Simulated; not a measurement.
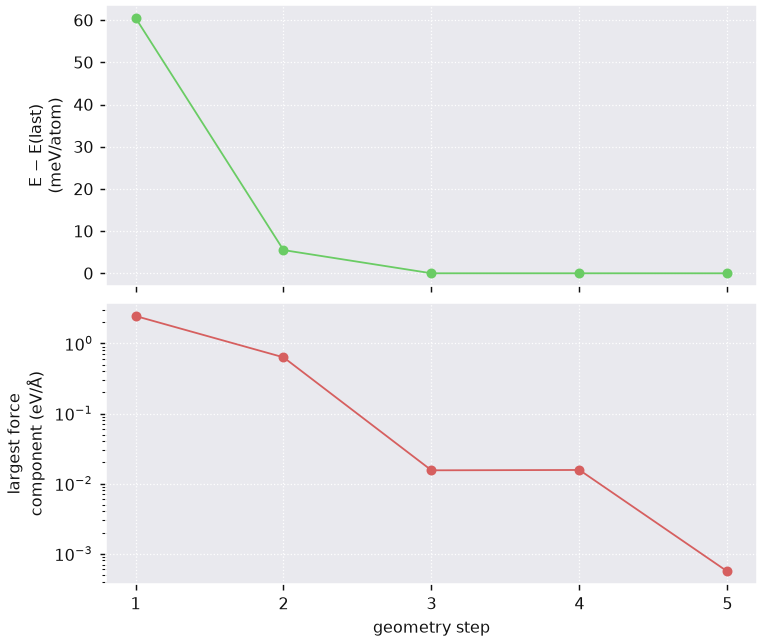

History of a geometry optimisation. Only the atoms move.

```
crystal:
  lattice:
    - [-2.24454, 2.24454, 5.6032]
    - [2.24454, -2.24454, 5.6032]
    - [2.24454, 2.24454, -5.6032]
  atoms:
    - { symbol: Sr, position: [0.0, 0.0, 0.0] }
    - { symbol: Al, position: [0.75, 0.25, 0.5] }
    - { symbol: Al, position: [0.25, 0.75, 0.5] }
    - { symbol: Al, position: [0.39572, 0.39572, 0.0] }
    - { symbol: Al, position: [0.60428, 0.60428, 0.0] }
basis:
  ecutwfc: 420
kpoints:
  mp_grid: { grid: [12, 12, 12] }
hamiltonian:
  xc: pbe
scf:
  occupations: { method: methfessel_paxton, width: 0.1 }
  algorithm: density_mixing
output:
  forces: true
  eigenvalues: true
  stress: true
relax:
  adjacent_minimum: "off"
  f_tol: 0.01
  max_steps: 40
```

Launched with:
```bash
dft run input.yaml --threads 1 --pin off --max-ram 2560MiB --backend cpu --events-out ev --progress --plain --runs-dir out
```

How did the optimisation end?

The optimisation met its thresholds at geometry 5, counting the start as the first. The energy fell by about 61 meV/atom from the first step to the last. The largest force component goes from about 2.5 eV/Å at the start to 6 × 10⁻⁴ eV/Å at the end.

The calculation behind this (5 atoms in its input) needed 35 s (wall time) on one thread of Intel Xeon 6975P-C (Granite Rapids). The host was shared, so the time is rough. The program was a development build.
